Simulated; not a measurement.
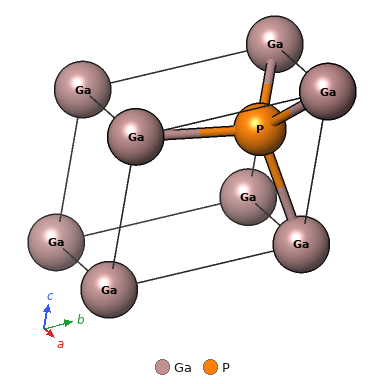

System: GaP, space group F-43m (No. 216). The picture shows the cell.

Structure:
```xyz
2
Lattice="0.0000 2.7525 2.7525 2.7525 0.0000 2.7525 2.7525 2.7525 0.0000" Properties=species:S:1:pos:R:3 pbc="T T T"
Ga    0.0000    0.0000    0.0000
P     4.1288    4.1288    4.1288
```

Method: homogeneous strain of a crystal along one Voigt pattern with engineering shear, fractional coordinates fixed, by plane-wave density functional theory with PAW datasets, free energies less that of the undisturbed cell; scalar-relativistic. Level: PBE, no spin polarisation.

- wave cutoff: 420 eV
- k mesh: 8×8×8
- occupations: Gaussian
- smearing width: 0.05 eV
- k shift: (0, 0, 0) (mesh steps)
- start: relaxed
- strain pattern: (0, 0, 0, 0, 0, 1) (xx yy zz yz xz xy with engineering shear)

The points at strain −0.075, −0.025, 0.05 and 0.1 follow from computed ones by symmetry.

Describe the result: the energy change against strain. The strain takes the values −0.1000, −0.0750, −0.0500, −0.0250, 0.0000, 0.0125, 0.0250, 0.0375, 0.0500, 0.0625, 0.0750, 0.0875, 0.1000.

The energy rises on both sides of the starting structure, which is therefore the lowest of these points. The energy change is 54.61 meV/atom at strain −0.1000 and 54.61 meV/atom at 0.1000; the lowest computed point is at strain 0.0000 (0.00 meV/atom), and no other minimum shows. The slope of stress against strain at the start, which at zero pressure is the clamped-ion constant C66, is 83 GPa. The tensile stress at start is 0 GPa.

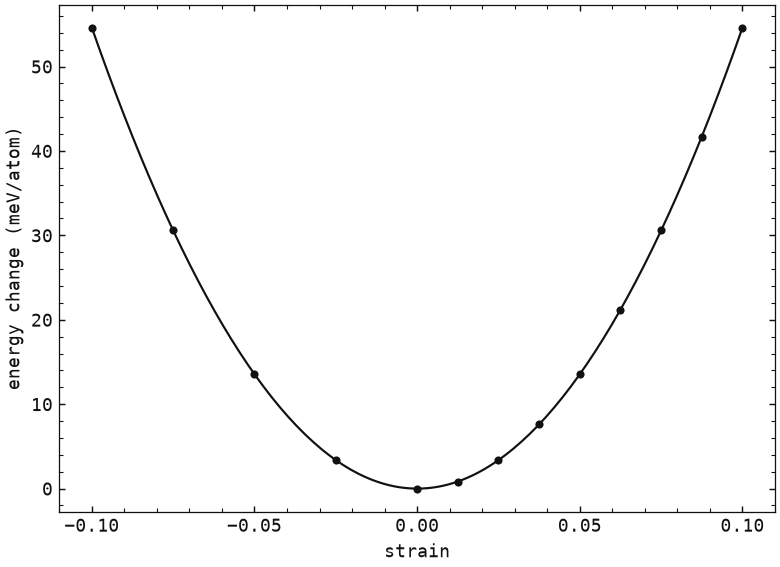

Cost: 9 of the runs behind this (PBE single point; inputs of 2 atoms) took 2.5 to 11 s of wall time each (median 7.8 s), on one thread of Intel Xeon Platinum 8259CL (Skylake/Cascade Lake). Launch command: `dft run input.yaml --threads 1 --pin off --max-ram 2560MiB --backend cpu --events-out ev --progress --plain --runs-dir out`. The hosts were shared with other jobs. The program was a development build.
